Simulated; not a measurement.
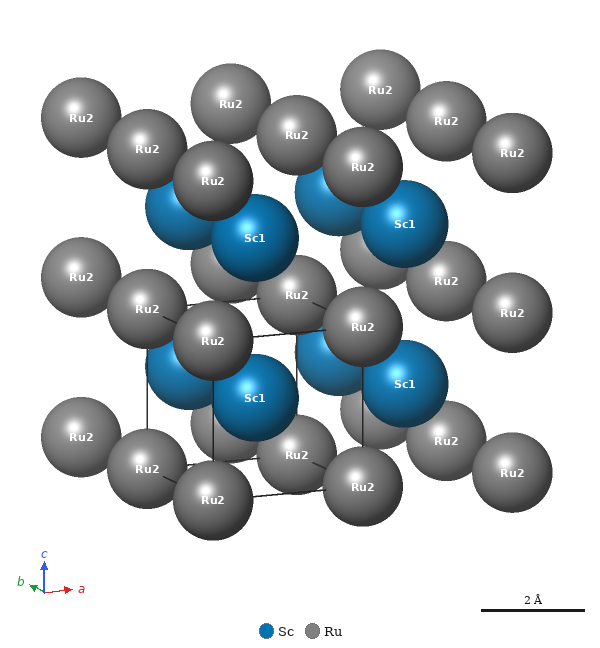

The starting point is a symmetric starting cell of ScRu. The picture is a spheres-only view of the cell of the calculation, repeated 2 × 2 × 2 with one cell outlined, seen slightly off an axis.

Computed with an electronic-structure code, DFT PBE, scalar-relativistic, plane waves, PAW. Set-up: plane-wave cutoff 420 eV; k-point mesh 14 × 14 × 14; occupations gaussian; smearing width 0.1 eV; no spin polarisation.

Change: All lengths are scaled by +3.8 % (volume +11.9 %), the atoms keeping their fractional coordinates. No relaxation follows. The starting cell wasn't computed here and needn't be at equilibrium, so pressure and forces aren't due to the change alone.

Question: What is the effect?

Answer: Near-neighbour distances before and after: Ru–Sc 2.774 → 2.880 Å. The space group stays Pm-3m (No. 221). The pressure is −12.0 GPa (not all of it need come from the change, since the unchanged cell can be under pressure at this level too). All forces vanish by symmetry.

Drawn alike, the variant:

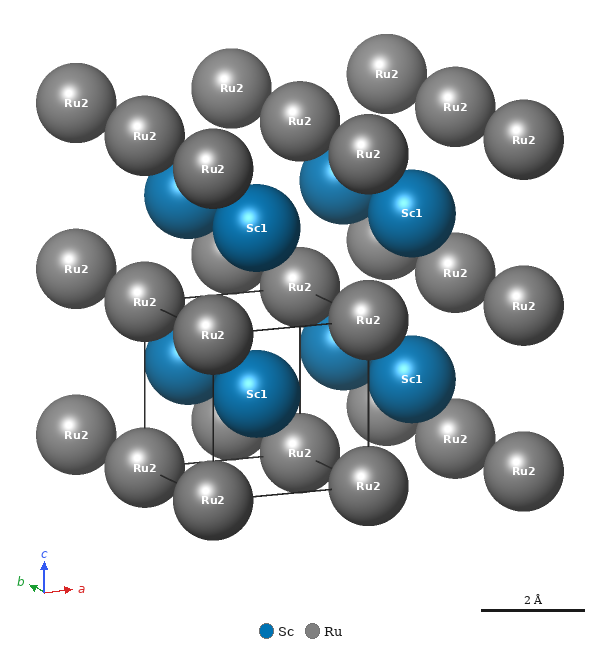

Run time: the PBE single point behind this (2 atoms in its input) took 8.2 s of wall time on one thread (processor not recorded). Launch command: `dft run input.yaml --threads 1 --pin off --max-ram 1331MiB --backend cpu --events-out ev --progress --plain --runs-dir out`. The program was a development build.
